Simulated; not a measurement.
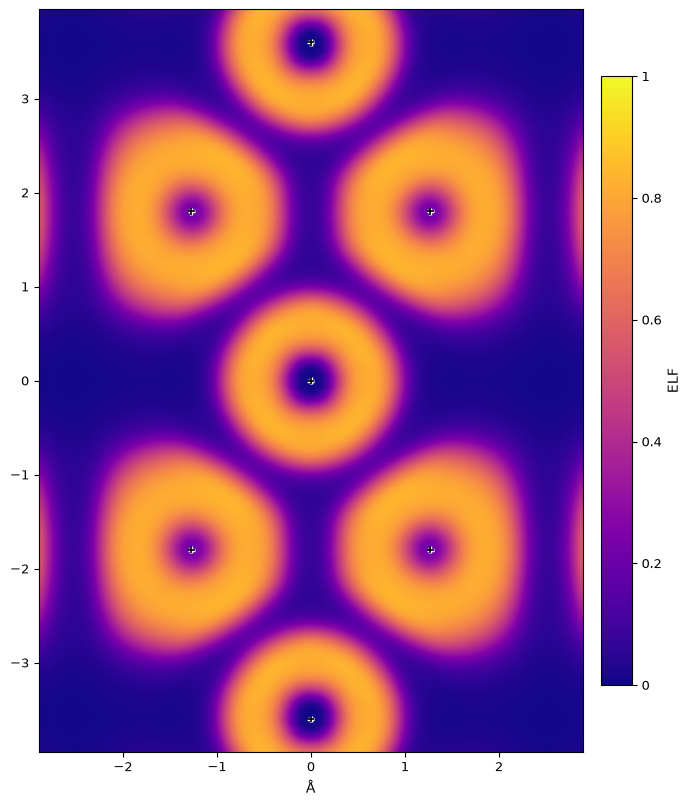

The ELF on a plane through atoms (crosses mark nuclei in the plane).

Computed with an electronic-structure code, DFT, r2SCAN, plane waves, PAW.

Candidates:
A. PbO, a = 4.09 Å, b = 4.09 Å, c = 5.23 Å, α = 90.00°, β = 90.00°, γ = 90.00°. Space group I-4m2; started from the zincblende prototype, which need not be the ambient phase; changed on purpose from its base cell (epitaxial xy strain +3.3%).
B. ZrS2, a = 3.60 Å, b = 3.60 Å, c = 18.68 Å, α = 90.00°, β = 90.00°, γ = 120.00°. Space group R3m; started from the 3R (MoS2) bulk prototype, which need not be the ambient phase; changed on purpose from its base cell (hydrostatic strain +0.9%).
C. ZrO2, a = 5.09 Å, b = 5.09 Å, c = 5.09 Å, α = 90.00°, β = 90.00°, γ = 90.00°. Space group Fm-3m; started from the measured structure prototype, which need not be the ambient phase.

> Which candidate gave the map?

Candidate C: ZrO2 on the (110) plane of the conventional cell, which holds Zr and O. Zr–O (2.20 Å): the ELF peaks at about 0.85 in the valence shell of O, 0.6 Å from its nucleus, and drops to about 0.20 between the two atoms; no shared electron pair shows on this line.

Cost: 3 timed runs behind this (r2SCAN single point; inputs of 2 to 3 atoms) took 1.3 to 11 s of wall time each, on 4 threads of Arm Neoverse N1. Launch command: `dft run input.yaml --threads 4 --pin off --max-ram 3686MiB --backend cpu --events-out ev --progress --plain --runs-dir out`. The hosts were shared with other jobs. The program was a development build.
